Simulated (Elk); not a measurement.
# Ta2H: band-structure calculation (part 2 of 2)

Ta2H (C222, 3 atoms in the cell); DFT, LDA (Perdew-Wang), all-electron APW+lo, speed of light scaled, Dirac cores, scalar-relativistic bands, no spin polarisation (Elk 11.2.3 (patched build)); R·Gmax 7.5, 11×11×7 k-mesh. The structure derives from a Materials Project entry. It belongs to a series of runs on one base structure; here: speed of light scaled by 0.9.

Geometry of the input (Å; fractional positions):
```
1.7205  -2.3715  0.0000
1.7205  2.3715  0.0000
0.0000  0.0000  4.7586
Ta 0.0000  0.5000  0.2646
Ta 0.5000  0.0000  0.7354
H  0.0000  0.0000  0.0000
```

## INFO.OUT, continued
```
RMS change in Kohn-Sham potential (target) :   0.1353502776     (  0.1000000000E-05)
Absolute change in total energy (target)   :   0.2092407592     (  0.1000000000E-04)

[... loops left out ...]

┌──────────────────┐
│ Loop number : 16 │
└──────────────────┘

Energies :
 Fermi                       :     0.46656543168853
 sum of occupied eigenvalues :     -19472.494387430
 electron kinetic            :      36854.233346338
 core electron kinetic       :      35679.149919992
 Coulomb                     :     -67932.178138578
 Coulomb potential           :     -55495.223806146
 nuclear-nuclear             :     -3032.9624695115
 electron-nuclear            :     -74359.039566702
 Hartree                     :      9459.8238976351
 Madelung                    :     -40184.566235505
 xc potential                :     -831.50392762136
 exchange                    :     -611.25375567903
 correlation                 :     -15.160268711728
 electron entropic           :    -0.58915588875869E-03
 total energy                :     -31704.359405787

Charges :
 core                        :    92.00000000
 valence                     :    55.00000000
 interstitial                :    5.872261716
 muffin-tins (core leakage)
  species : 1 (Ta)
   atom 1                    :    70.23560681     (  0.7600620371E-05)
   atom 2                    :    70.23560681     (  0.7600620371E-05)
  species : 2 (H)
   atom 1                    :   0.6565246589     (   0.000000000    )
 total in muffin-tins        :    141.1277383
 total calculated charge     :    147.0001760
 total charge                :    147.0000000
 error                       :   0.1760473085E-03

RMS change in Kohn-Sham potential (target) :   0.1265976166E-07 (  0.1000000000E-05)
Absolute change in total energy (target)   :   0.6489703082E-05 (  0.1000000000E-04)

Convergence targets achieved

┌──────────────────┐
│ Loop number : 17 │
└──────────────────┘

Energies :
 Fermi                       :     0.46656543058217
 sum of occupied eigenvalues :     -19472.494387474
 electron kinetic            :      36854.233346332
 core electron kinetic       :      35679.149920352
 Coulomb                     :     -67932.178138957
 Coulomb potential           :     -55495.223806115
 nuclear-nuclear             :     -3032.9624695115
 electron-nuclear            :     -74359.039567543
 Hartree                     :      9459.8238980966
 Madelung                    :     -40184.566235900
 xc potential                :     -831.50392769156
 exchange                    :     -611.25375568809
 correlation                 :     -15.160268712185
 electron entropic           :    -0.58915593957414E-03
 total energy                :     -31704.359406181

Charges :
 core                        :    92.00000000
 valence                     :    55.00000000
 interstitial                :    5.872261659
 muffin-tins (core leakage)
  species : 1 (Ta)
   atom 1                    :    70.23560684     (  0.7600622418E-05)
   atom 2                    :    70.23560684     (  0.7600622418E-05)
  species : 2 (H)
   atom 1                    :   0.6565246601     (   0.000000000    )
 total in muffin-tins        :    141.1277383
 total calculated charge     :    147.0001760
 total charge                :    147.0000000
 error                       :   0.1760472931E-03

┌──────────────────────────────┐
│ Self-consistent loop stopped │
└──────────────────────────────┘

Wrote STATE.OUT
```

## File EVALCORE.OUT
```
Species :    1 (Ta), atom :    1
 n =  1, l =  0, k =  1 :   -2526.253626
 n =  2, l =  0, k =  1 :   -438.7605579
 n =  2, l =  1, k =  1 :   -419.0891959
 n =  2, l =  1, k =  2 :   -358.4713367
 n =  3, l =  0, k =  1 :   -100.1749772
 n =  3, l =  1, k =  1 :   -91.52510871
 n =  3, l =  1, k =  2 :   -78.43551932
 n =  3, l =  2, k =  2 :   -64.21350065
 n =  3, l =  2, k =  3 :   -61.50584481
 n =  4, l =  0, k =  1 :   -20.04459032
 n =  4, l =  1, k =  1 :   -16.48931281
 n =  4, l =  1, k =  2 :   -13.44813153
 n =  4, l =  2, k =  2 :   -7.765075070
 n =  4, l =  2, k =  3 :   -7.236388344

Species :    1 (Ta), atom :    2
 n =  1, l =  0, k =  1 :   -2526.253626
 n =  2, l =  0, k =  1 :   -438.7605579
 n =  2, l =  1, k =  1 :   -419.0891959
 n =  2, l =  1, k =  2 :   -358.4713367
 n =  3, l =  0, k =  1 :   -100.1749772
 n =  3, l =  1, k =  1 :   -91.52510871
 n =  3, l =  1, k =  2 :   -78.43551932
 n =  3, l =  2, k =  2 :   -64.21350065
 n =  3, l =  2, k =  3 :   -61.50584481
 n =  4, l =  0, k =  1 :   -20.04459032
 n =  4, l =  1, k =  1 :   -16.48931281
 n =  4, l =  1, k =  2 :   -13.44813153
 n =  4, l =  2, k =  2 :   -7.765075070
 n =  4, l =  2, k =  3 :   -7.236388344

Species :    2 (H), atom :    1
```

## File EFG.OUT
```
(electric field gradient tensor is in Cartesian coordinates)


Species :    1 (Ta), atom :    1

 EFG tensor :
  0.4586895254E-01  0.7893647669      0.8431308655E-16
  0.7893647669      0.1511603151      0.1040180981E-15
  0.8431308655E-16  0.1040180981E-15 -0.1970292676
 trace :  -0.1665334537E-15
 eigenvalues :
 -0.6926037536     -0.1970292676      0.8896330212


Species :    1 (Ta), atom :    2

 EFG tensor :
  0.4586895254E-01 -0.7893647669      0.3086151279E-16
 -0.7893647669      0.1511603151     -0.1297300983E-15
  0.3086151279E-16 -0.1297300983E-15 -0.1970292676
 trace :  -0.2775557562E-15
 eigenvalues :
 -0.6926037536     -0.1970292676      0.8896330212


Species :    2 (H), atom :    1

 EFG tensor :
  0.4754608390E-01  0.1207034635E-15 -0.1070526797E-15
  0.1207034635E-15 -0.1622874319E-01  0.2616257243E-17
 -0.1070526797E-15  0.2616257243E-17 -0.3131734070E-01
 trace :   0.9714451465E-16
 eigenvalues :
 -0.3131734070E-01 -0.1622874319E-01  0.4754608390E-01
```

## File LINENGY.OUT
```
Species : 1 (Ta), atom : 1
 APW functions :
  l = 0, energy derivative = 0 :   0.1500000000
  l = 1, energy derivative = 0 :   0.1500000000
  l = 2, energy derivative = 0 :   0.1500000000
  l = 3, energy derivative = 0 :   0.1500000000
  l = 4, energy derivative = 0 :   0.1500000000
  l = 5, energy derivative = 0 :   0.1500000000
  l = 6, energy derivative = 0 :   0.1500000000
  l = 7, energy derivative = 0 :   0.1500000000
  l = 8, energy derivative = 0 :   0.1500000000
 local-orbital functions :
  l.o. = 1, l = 0, energy derivative = 0 :   0.1500000000
  l.o. = 1, l = 0, energy derivative = 1 :   0.1500000000
  l.o. = 2, l = 1, energy derivative = 0 :   0.1500000000
  l.o. = 2, l = 1, energy derivative = 1 :   0.1500000000
  l.o. = 3, l = 2, energy derivative = 0 :   0.1500000000
  l.o. = 3, l = 2, energy derivative = 1 :   0.1500000000
  l.o. = 4, l = 3, energy derivative = 0 :   0.1500000000
  l.o. = 4, l = 3, energy derivative = 1 :   0.1500000000
  l.o. = 5, l = 3, energy derivative = 0 :   0.1500000000
  l.o. = 5, l = 3, energy derivative = 0 :  -0.1846391853
  l.o. = 6, l = 0, energy derivative = 0 :   0.1500000000
  l.o. = 6, l = 0, energy derivative = 0 :   -2.163478922
  l.o. = 7, l = 1, energy derivative = 0 :   0.1500000000
  l.o. = 7, l = 1, energy derivative = 0 :  -0.7890139837
  l.o. = 8, l = 3, energy derivative = 0 :   0.1500000000
  l.o. = 8, l = 3, energy derivative = 1 :   0.1500000000
  l.o. = 8, l = 3, energy derivative = 2 :   0.1500000000

Species : 1 (Ta), atom : 2
 APW functions :
  l = 0, energy derivative = 0 :   0.1500000000
  l = 1, energy derivative = 0 :   0.1500000000
  l = 2, energy derivative = 0 :   0.1500000000
  l = 3, energy derivative = 0 :   0.1500000000
  l = 4, energy derivative = 0 :   0.1500000000
  l = 5, energy derivative = 0 :   0.1500000000
  l = 6, energy derivative = 0 :   0.1500000000
  l = 7, energy derivative = 0 :   0.1500000000
  l = 8, energy derivative = 0 :   0.1500000000
 local-orbital functions :
  l.o. = 1, l = 0, energy derivative = 0 :   0.1500000000
  l.o. = 1, l = 0, energy derivative = 1 :   0.1500000000
  l.o. = 2, l = 1, energy derivative = 0 :   0.1500000000
  l.o. = 2, l = 1, energy derivative = 1 :   0.1500000000
  l.o. = 3, l = 2, energy derivative = 0 :   0.1500000000
  l.o. = 3, l = 2, energy derivative = 1 :   0.1500000000
  l.o. = 4, l = 3, energy derivative = 0 :   0.1500000000
  l.o. = 4, l = 3, energy derivative = 1 :   0.1500000000
  l.o. = 5, l = 3, energy derivative = 0 :   0.1500000000
  l.o. = 5, l = 3, energy derivative = 0 :  -0.1846391853
  l.o. = 6, l = 0, energy derivative = 0 :   0.1500000000
  l.o. = 6, l = 0, energy derivative = 0 :   -2.163478922
  l.o. = 7, l = 1, energy derivative = 0 :   0.1500000000
  l.o. = 7, l = 1, energy derivative = 0 :  -0.7890139837
  l.o. = 8, l = 3, energy derivative = 0 :   0.1500000000
  l.o. = 8, l = 3, energy derivative = 1 :   0.1500000000
  l.o. = 8, l = 3, energy derivative = 2 :   0.1500000000

Species : 2 (H), atom : 1
 APW functions :
  l = 0, energy derivative = 0 :   0.1500000000
  l = 1, energy derivative = 0 :   0.1500000000
  l = 2, energy derivative = 0 :   0.1500000000
  l = 3, energy derivative = 0 :   0.1500000000
  l = 4, energy derivative = 0 :   0.1500000000
  l = 5, energy derivative = 0 :   0.1500000000
  l = 6, energy derivative = 0 :   0.1500000000
  l = 7, energy derivative = 0 :   0.1500000000
  l = 8, energy derivative = 0 :   0.1500000000
 local-orbital functions :
  l.o. = 1, l = 0, energy derivative = 0 :   0.1500000000
  l.o. = 1, l = 0, energy derivative = 1 :   0.1500000000
  l.o. = 2, l = 1, energy derivative = 0 :   0.1500000000
  l.o. = 2, l = 1, energy derivative = 1 :   0.1500000000
  l.o. = 3, l = 0, energy derivative = 0 :   0.1500000000
  l.o. = 3, l = 0, energy derivative = 1 :   0.1500000000
  l.o. = 3, l = 0, energy derivative = 2 :   0.1500000000
  l.o. = 4, l = 1, energy derivative = 0 :   0.1500000000
  l.o. = 4, l = 1, energy derivative = 1 :   0.1500000000
  l.o. = 4, l = 1, energy derivative = 2 :   0.1500000000
```

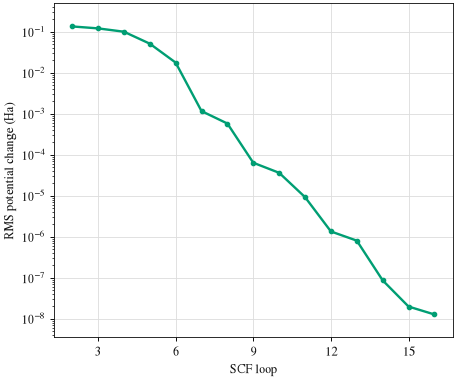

*Convergence of the self-consistent field: RMS potential change against the SCF loop.*

The residual falls at every step.

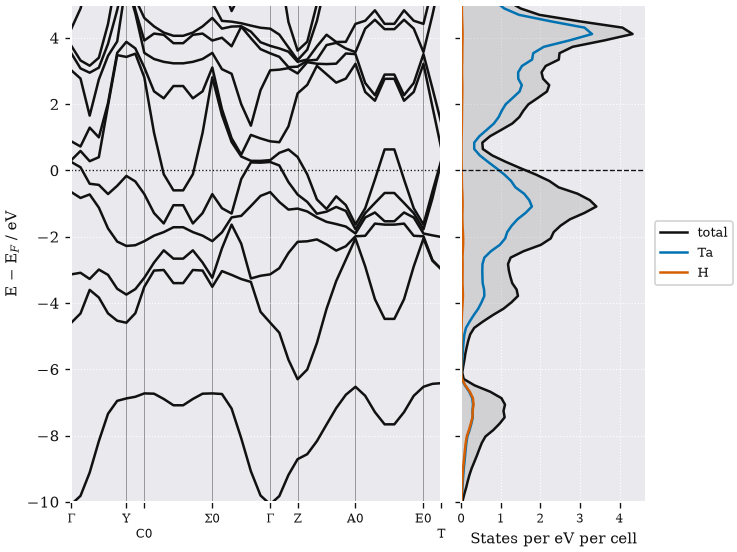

*Band structure along Γ–Y–C0–Σ0–Γ–Z–A0–E0–T and density of states (resolved by atom and angular momentum inside the muffin-tin spheres), with energies from the Fermi level.*

Bands cross the Fermi level: a metal at this level of theory.

## Results in brief

```csv
quantity,value
outcome,converged
space group (tolerance 0.01 Å),C222 (21)
total energy,−31704.359406 hartree
Fermi energy,0.466565 hartree
electronic character,metal
wall time,4.2 min
peak memory,0.14 GiB
```

Spin–orbit coupling is left out, which matters for Ta.

Hardware used: one thread of Arm Neoverse V2. The host was shared with other jobs.
